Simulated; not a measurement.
The coordinates of a crystal:

```
Tb Tl
1.0
     3.70918    0.00000    0.00000
     0.00000    3.70918    0.00000
     0.00000    0.00000    3.70918
Tb Tl
1 1
Direct
  0.00000 0.00000 0.00000
  0.50000 0.50000 0.50000
```

Summarise the structure in words.

The compound is TbTl. Space group Pm-3m (No. 221), lattice primitive cubic. Among the common structure types it is caesium chloride (CsCl, B2) type. The cell comprises 1 formula unit: 1 Tb, 1 Tl. Tb is linked to eight Tl in a cubic arrangement at 3.21 Å. Tl bonds to eight Tb in a cubic arrangement at 3.21 Å. The bonds build a three-dimensional framework.

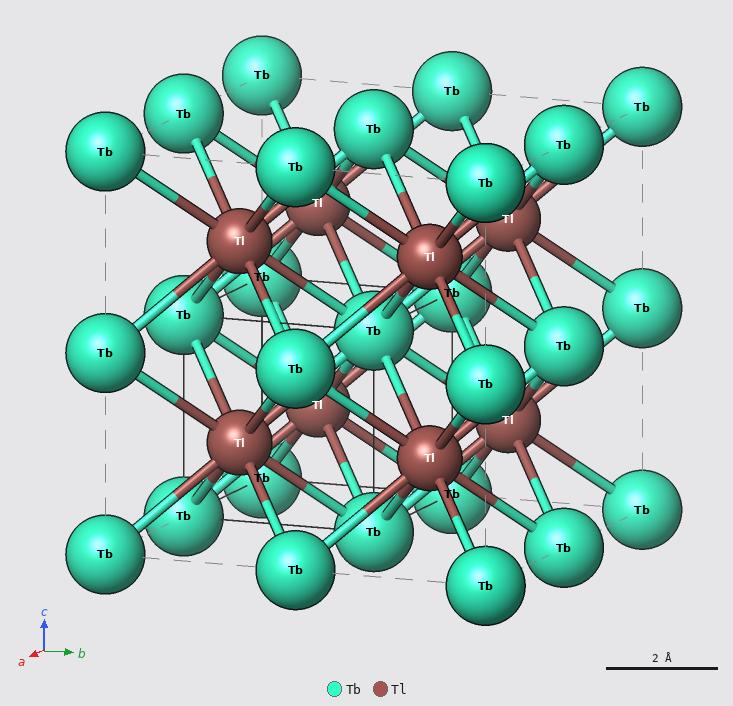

The crystal in a ball-and-stick representation, seen slightly off an axis. Shown are 2×2×2 repeats of the conventional unit cell, one of them outlined in solid lines.

It goes back to a structure as deposited in the Crystallography Open Database. The cell was then strained or its atoms displaced on purpose. It was the input of a calculation with the program.

At this level of theory the cell isn't at rest (compressed, at 6 GPa), so its distances can differ from those at equilibrium, the more so the softer the solid.

Timing: the run behind this (2 atoms in its input) took 59 s of wall time on one thread (processor not recorded). The program was a development build.
